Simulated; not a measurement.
**Band-structure calculation of Hf (part 1 of 2)**

The run: band-structure calculation of Hf (2 atoms in the cell). Method and program: DFT, PBEsol, PAW with the program's default frozen-core files, scalar-relativistic, no spin polarisation.

The structure derives from an entry of the Crystallography Open Database. It belongs to a series of runs on one base structure; here: PAW files in place of LAPW. Figures and captions count atoms from 1; the log counts them from 0 in places.

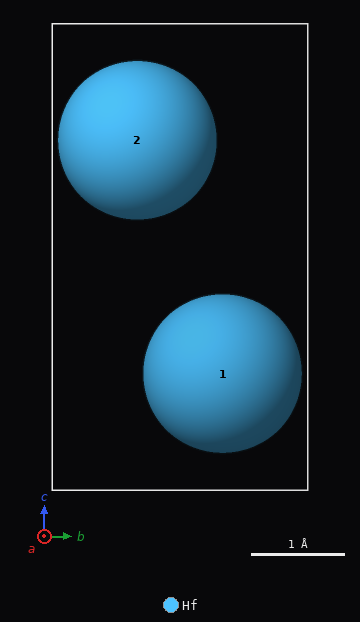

Fig. 1: The input geometry (spheres-only view of the cell of the calculation, along the a axis; atoms are numbered from 1 in the order of the input).

**The input**
```yaml
crystal:
  lattice:
    - [3.1966985242, 0.0, 0.0]
    - [-1.5983492621, 2.7684221302, 0.0]
    - [0.0, 0.0, 5.0578]
  atoms:
    - { symbol: Hf, position: [0.3333333333, 0.6666666667, 0.25] }
    - { symbol: Hf, position: [0.6666666667, 0.3333333333, 0.75] }
kpoints:
  mp_grid: { grid: [13, 13, 7] }
  band_path:
    path:
      - [0.0, 0.0, 0.0]
      - [0.5, 0.0, 0.0]
      - [0.3333333333, 0.3333333333, 0.0]
      - [0.0, 0.0, 0.0]
      - [0.0, 0.0, 0.5]
      - [0.5, 0.0, 0.5]
      - [0.3333333333, 0.3333333333, 0.5]
      - [0.0, 0.0, 0.5]
      - [0.5, 0.0, 0.5]
    npoints: 14
scf:
  occupations: { method: fermi_dirac, width: 0.05 }
hamiltonian:
  xc: pbesol
  pseudopotentials: { kind: paw }
output:
  forces: true
  stress: true
  eigenvalues: true
  efg: { contact_densities: true }
  populations: true
  bader: true
  dos: { projected: true, de: 0.2, e_range: [-14, 8] }
  write_density: true
  write_potential: true
  elf: true
  volumetric_format: npy
```

Hardware: 1 thread of Intel Xeon (Granite Rapids), 64 GiB of memory available, shared host.

Launch command:
```bash
dft run input.yaml --threads 1 --pin off --max-ram 3072MiB --backend cpu --events-out ev --progress --plain --runs-dir out
```

**The program's output**
```
Hf: output.efg is read without spin–orbit coupling, which moves field gradients at and beside such atoms by some per cent and up to a factor of two; PAW files take it under magnetization.noncollinear and magnetization.spin_orbit
Engine: dft, x86_64-unknown-linux-gnu
Pseudopotentials: kind: paw
Pseudopotential: Hf, paw, valence charge 26, recommended cutoff 420 eV (normal), Hf.paw
Functional definition: PBEsol
  exchange = pbesol_x
  correlation = pbesol_c
Crystal: 2 atoms, lattice volume = 44.761 Å³
Basis set: ecut = 420 eV, 881 PW (Γ), exchange–correlation on 48×48×72 points (8 copies of the dense FFT grid, shifted against one another)
Bands: 32, of which v1, the nominal top of the filled ones, is band 26 counted from 1 (25 counted from 0)
Symmetry: 24 space group operations
Space group: P63/mmc (ITA 194), of the structure as read, at distance tolerance 3.6e-5 Å
k-points: 84 of 1183
Non-local potential: Hf, projectors of the file, l = 0: 3, l = 1: 2, l = 2: 2, l = 3: 3
PAW form: soft (Blöchl's): semilocal exchange-correlation on the pseudo side does not see the compensation charge
PAW frozen core: Hf, regenerated for the run's functional, and the local potential with it (the file was generated under x = pbe(κ = 0.804, μ = 0.2195149727645171), c = pbe(β = 0.06672455060314922))
PAW one-centre angular grid: Hf, 590 points (default); XC on 64 Gauss nodes
Initial density: superposition of atomic densities (neutral atoms: chi_scale 0, normalization atom), corrected by the library's trained network
Initial wavefunctions: pseudopotential atomic-orbital guess
Functional: x = pbesol(κ = 0.804, μ = 0.12345679012345678), c = pbesol(β = 0.046)
SCF iter   1: F=—  HF=-31196.037506 eV  |F-HF|=—  |Δ(HF+E_count)|=         —  Δρ=2.98e-3  dr2=1.84e-3  ethr=1.77e-3  ⟨swp⟩=4.6  Hψ=8933  notcnv=0
preconditioner: auto → Kerker (q_TF=auto, 2.797 Å⁻¹)  [metal: Δε(μ)=0.010 eV  Ē_g=17.509 eV  σ=0.050 eV  W_gap=0.05  n_scr=22 (ndim 8)  ℏωp=38.5 eV  f_vac=0.000  D(μ)=1.61/eV (n_scr^D=10)]
SCF iter   2: F=—  HF=-31196.037910 eV  |F-HF|=—  |Δ(HF+E_count)|=   4.04e-4  Δρ=1.76e-3  dr2=6.30e-4  ethr=3.53e-6  ⟨swp⟩=2.3  Hψ=5397  notcnv=0
SCF iter   3: F=—  HF=-31196.038100 eV  |F-HF|=—  |Δ(HF+E_count)|=   1.90e-4  Δρ=6.05e-4  dr2=1.31e-4  ethr=1.21e-6  ⟨swp⟩=2.1  Hψ=4091  notcnv=0
SCF iter   4: F=—  HF=-31196.038052 eV  |F-HF|=—  |Δ(HF+E_count)|=   4.78e-5  Δρ=1.63e-4  dr2=8.83e-6  ethr=2.52e-7  ⟨swp⟩=2.0  Hψ=4769  notcnv=0  defer=1
SCF iter   5: F=—  HF=-31196.038066 eV  |F-HF|=—  |Δ(HF+E_count)|=   1.41e-5  Δρ=3.03e-5  dr2=3.00e-7  ethr=1.70e-8  ⟨swp⟩=2.0  Hψ=4859  notcnv=0  defer=1
SCF iter   6: F=-31196.038066 eV  HF=-31196.038066 eV  |F-HF|=6.00e-8  |Δ(HF+E_count)|=   7.16e-8  Δρ=1.60e-5  dr2=8.37e-8  ethr=1.92e-10  ⟨swp⟩=10.9  Hψ=21819  notcnv=0
SCF 1 converged in 6 iterations: F = -31196.038066 eV  dr2 = 8.37e-8
  Residual-converged pass: ⟨swp⟩=1.0  Hψ=3024  notcnv=0  max |occ|·‖R‖ = 7.1e-9 eV (tolerance 1.0e-8 eV)  dr2=8.37e-8  dr2_onsite=7.63e-8  max |Δocc| = 8.8e-11
  greatest PAW one-centre occupation: 0.998 electrons in one spin orbital (limit 2), on the Hf atom at site 1 (counted from 0), in its partial waves of l = 0
```

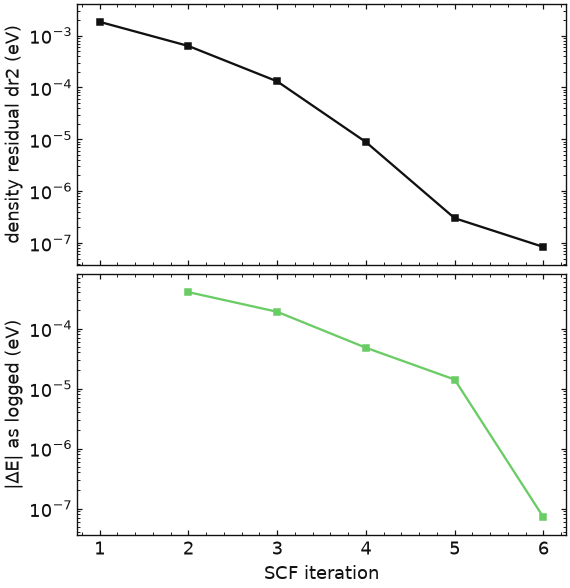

Fig. 2: Convergence of the self-consistent field: density residual dr2 and size of the energy change against the SCF iteration. The residual falls at every step.

```
NSCF: frozen V_eff on 113 k-points
SCF converged after 6 iterations
Free energy (F): -31196.038066 eV
Harris-Foulkes:  -31196.038066 eV  (|F-HF|=6.00e-8)
Internal energy: -31196.024766 eV  (E = F + TS)
E sigma→0 (E₀):  -31196.031416 eV
Entropy (-TS):   -0.013300 eV (-6.650 meV/atom)
Fermi energy:    19.736177 eV
--- Per-component energies (eV) ---
  E_band       = 64.831238
  E_kinetic    = 848.482949
  E_local      = -10157.396269  (includes V_loc(G=0)·N_el)
  E_nonlocal   = -2477.476037
  E_hartree    = 4772.423470
  E_xc         = -595.244078
  E_vxc        = -531.567352  (∫ρ·V_xc dr)
  E_paw        = -13614.593642  (= ΣΔE_a)
  E_vpaw       = 2837.967790  (= ΣTr[D̂ρ^β])
  E_aug_tail   = -0.000003  (compensation charges beyond the density's cutoff)
  E_ewald      = -9974.723339
  E_core_change = 2.502183  (= ΣΔE_core)
  E_smearing   = -0.013300  (= −TS)
  E_closure    = -0.000000  (closes the sum)
  Σ components = -31196.038066   (vs F -31196.038066, Δ=0.00e0)
--- Forces (eV/Å), atoms counted from 1 ---
  atom   1  Hf     0.00000000     0.00000000     0.00000000
  atom   2  Hf    -0.00000000    -0.00000000    -0.00000000
  max |Σ_I F_I| component: 3.70e-17 eV/Å
--- Stress (GPa, compression-positive) ---
       -3.656093      -0.000000      -0.000000
        0.000000      -3.656093       0.000000
       -0.000000       0.000000      -3.864859
  P = ⅓ Tr σ = -3.7257 GPa (-37.257 kbar)
--- PAW observables at the nuclei: V_zz in 10²¹ V/m², potentials from the cell's mean, atoms counted from 1 ---
  atom   1  Hf V_zz =    +9.184596   η = 0.0000   by run symmetry: allowed
            electrostatic potential = -14183.482201 V   contact ρ = 7519149.833877 e/Å³
  atom   2  Hf V_zz =    +9.184596   η = 0.0000   by run symmetry: allowed
            electrostatic potential = -14183.482201 V   contact ρ = 7519149.833877 e/Å³
--- Band table (eV; the first three rows and the last of 84) ---
  k-point 0: bands = ["-42.1468", "-42.0753", "-11.2899", "-10.5448", "-10.5448", "-10.4161", "-10.4156", "-10.4156", "7.8790", "7.9131", "7.9132", "7.9132", "7.9146", "7.9146", "7.9201", "7.9256", "7.9256", "7.9341", "7.9529", "7.9529", "7.9947", "7.9983", "12.3541", "16.0157", "20.3989", "20.8912", "20.8912", "21.1710", "21.7110", "21.7110", "22.3451", "22.3451"]
  k-point 1: bands = ["-42.1433", "-42.0788", "-11.2494", "-10.5384", "-10.5384", "-10.4624", "-10.4220", "-10.4220", "7.8796", "7.9032", "7.9032", "7.9153", "7.9154", "7.9198", "7.9198", "7.9274", "7.9274", "7.9355", "7.9564", "7.9564", "7.9949", "7.9982", "12.5418", "15.9152", "20.1413", "20.7887", "20.7887", "21.0090", "21.5582", "21.5582", "22.6486", "22.6486"]
  k-point 2: bands = ["-42.1334", "-42.0888", "-11.1345", "-10.5904", "-10.5206", "-10.5206", "-10.4401", "-10.4401", "7.8822", "7.8969", "7.8969", "7.9060", "7.9094", "7.9094", "7.9209", "7.9358", "7.9411", "7.9411", "7.9603", "7.9603", "7.9954", "7.9977", "13.0784", "15.5245", "19.7581", "20.5904", "20.6697", "20.6697", "21.2225", "21.2225", "23.3377", "23.3377"]
  k-point 83: bands = ["-42.0717", "-42.0702", "-11.0896", "-11.0823", "-10.8902", "-10.8312", "-10.5672", "-10.5538", "7.9042", "7.9107", "7.9125", "7.9151", "7.9212", "7.9228", "7.9296", "7.9329", "7.9334", "7.9337", "7.9359", "7.9392", "7.9763", "7.9764", "17.7040", "17.7390", "18.4660", "18.5212", "19.4874", "19.6276", "21.9403", "22.5508", "24.8254", "25.0008"]
--- Löwdin populations: 2 sites ---
  site symbol       q [e]
     0     Hf     25.9254
     1     Hf     25.9254
  spilling = 0.002870 (of n_electrons = 52.000000)
--- Bader charges: 2 sites ---
  site symbol  charge [e]  shift [e]
     0     Hf      0.0000     0.0000
     1     Hf      0.0000     0.0000
  estimated error of the sums over rays = 2.6e-4 e
```

**File bader_charges.tsv**
```
# site	symbol	x_ang	y_ang	z_ang	partial_charge_e	electrons	volume_ang3	relative_density_drop	shared_charge_e	partial_wave_shift_e
# quadrature_error_electrons = 2.6e-4
0	Hf	0.0000	1.8456	1.2645	-0.00001	72.00001	22.38	-	-0.00001	0.00000
1	Hf	1.5983	0.9228	3.7934	0.00001	71.99999	22.38	-	0.00001	0.00000
```

**File dos.tsv**
```
# E-E_F[eV]	g_bin_mean(E)[states/eV]	N(E)
# format = dft-dos/2
# fermi_ev = 19.736177
# fermi_mp_grid = 13 13 7
# fermi_mp_shift = 0 0 0
# tetrahedron_fermi_ev = 19.760200
# g_bin_mean(E): the states in a bin one row spacing wide, centred on E, divided by that spacing. States that the method places at a single energy (under output.dos.method: tetrahedron, those of a tetrahedron whose four corners have one energy) are counted whole in the row whose bin holds that energy (on the edge of two bins, in the lower row). The sum of g_bin_mean over a run of rows, times the row spacing, is the number of states from half a spacing under the first of them to half a spacing over the last (a plain sum, not the trapezoid rule).
-14.000000	0.000000e0	1.600000e1
-13.800000	0.000000e0	1.600000e1
-13.600000	0.000000e0	1.600000e1
-13.400000	0.000000e0	1.600000e1
-13.200000	0.000000e0	1.600000e1
-13.000000	0.000000e0	1.600000e1
-12.800000	0.000000e0	1.600000e1
-12.600000	0.000000e0	1.600000e1
-12.400000	0.000000e0	1.600000e1
-12.200000	0.000000e0	1.600000e1
-12.000000	0.000000e0	1.600000e1
-11.800000	1.400000e2	3.098436e1
-11.600000	0.000000e0	4.400000e1
-11.400000	0.000000e0	4.400000e1
-11.200000	0.000000e0	4.400000e1
-11.000000	0.000000e0	4.400000e1
-10.800000	0.000000e0	4.400000e1
-10.600000	0.000000e0	4.400000e1
-10.400000	0.000000e0	4.400000e1
-10.200000	0.000000e0	4.400000e1
-10.000000	0.000000e0	4.400000e1
-9.800000	0.000000e0	4.400000e1
-9.600000	0.000000e0	4.400000e1
-9.400000	0.000000e0	4.400000e1
-9.200000	0.000000e0	4.400000e1
-9.000000	0.000000e0	4.400000e1
-8.800000	0.000000e0	4.400000e1
-8.600000	0.000000e0	4.400000e1
-8.400000	0.000000e0	4.400000e1
-8.200000	0.000000e0	4.400000e1
-8.000000	0.000000e0	4.400000e1
-7.800000	0.000000e0	4.400000e1
-7.600000	0.000000e0	4.400000e1
-7.400000	1.561613e-3	4.400000e1
-7.200000	4.997446e-2	4.400341e1
-7.000000	8.924383e-2	4.401859e1
-6.800000	1.226933e-1	4.403960e1
-6.600000	1.487585e-1	4.406700e1
-6.400000	1.731742e-1	4.409909e1
-6.200000	1.996849e-1	4.413643e1
-6.000000	2.244007e-1	4.417879e1
-5.800000	2.732305e-1	4.422699e1
-5.600000	2.981008e-1	4.428588e1
-5.400000	3.176071e-1	4.434754e1
-5.200000	3.307011e-1	4.441230e1
-5.000000	3.531138e-1	4.448032e1
-4.800000	4.242927e-1	4.455788e1
-4.600000	4.775779e-1	4.464750e1
-4.400000	5.391806e-1	4.474922e1
-4.200000	6.191439e-1	4.486395e1
-4.000000	7.526668e-1	4.499978e1
-3.800000	9.403271e-1	4.516714e1
-3.600000	1.497536e0	4.540253e1
-3.400000	1.317650e0	4.570526e1
-3.200000	1.417759e0	4.596600e1
-3.000000	1.341462e0	4.624692e1
-2.800000	1.479610e0	4.652236e1
```
